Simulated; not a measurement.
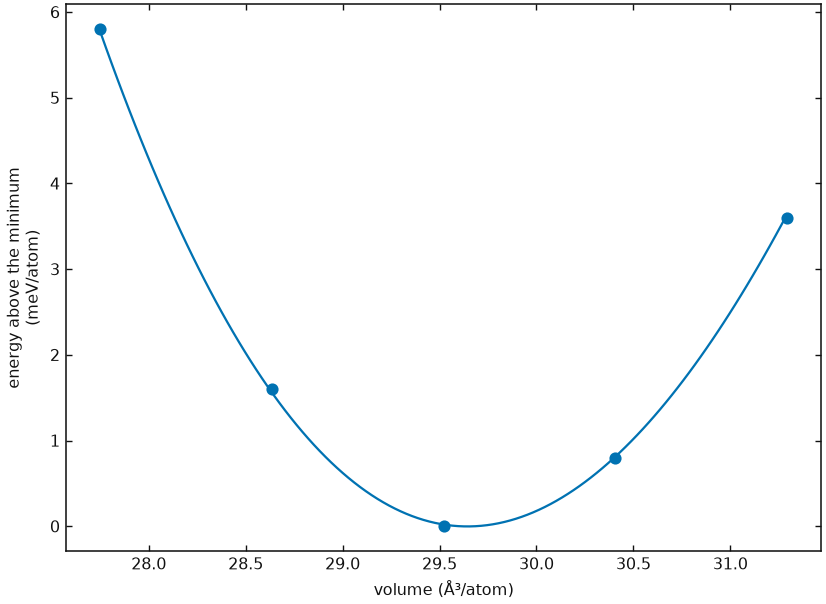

The picture above shows the energy above the minimum against volume for GeSe₂, space group I-42d (No. 122).

Structure:
```
CELL_PARAMETERS angstrom
-3.02121 3.02121 4.85142
3.02121 -3.02121 4.85142
3.02121 3.02121 -4.85142
ATOMIC_POSITIONS crystal
Ge 0.75000 0.25000 0.50000
Ge 0.00000 0.00000 0.00000
Se 0.64003 0.62500 0.51503
Se 0.37500 0.89003 0.01503
Se 0.87500 0.35997 0.98497
Se 0.10997 0.12500 0.48497
```

How it was computed, with an electronic-structure code: third-order Birch-Murnaghan fit to density functional energies at scaled volumes of the given relaxed cell, shape and atoms relaxed at each volume (as far as symmetry leaves them free); energies count from the fitted minimum; plane waves with PAW datasets, Γ-centred k mesh. Level: PBE, no spin polarisation.

| setting | value |
| --- | --- |
| wave cutoff | 420 eV |
| k mesh | 6×6×6 |
| occupations | Gaussian |
| smearing width | 0.02 eV |

From this curve and the settings, what does the calculation give for the pressure and gap on the k mesh at the same points?

The pressure falls from 1.04 GPa at volume 27.750 Å³/atom to −0.71 GPa at 31.293 Å³/atom, and changes sign near 29.52 Å³/atom. The gap on the k mesh stays open and runs from 1.425 eV at volume 27.750 Å³/atom to 1.700 eV at 31.293 Å³/atom.

```csv
volume (Å³/atom),pressure (GPa),gap on the k mesh (eV)
27.750,1.04,1.425
28.636,0.55,1.541
29.522,0.00,1.629
30.407,-0.36,1.693
31.293,-0.71,1.700
```

Wall time of the runs with 6 atoms in the input, where recorded: PBE cell relaxation, 38 s on 4 threads of Arm Neoverse V1; PBE fixed-volume relaxation (4 runs), 36 to 60 s each on one thread of Intel Xeon 6975P-C (Granite Rapids). The times give a sense of scale, and aren't a controlled comparison. The hosts were shared, so the times are rough. The program was a development build.
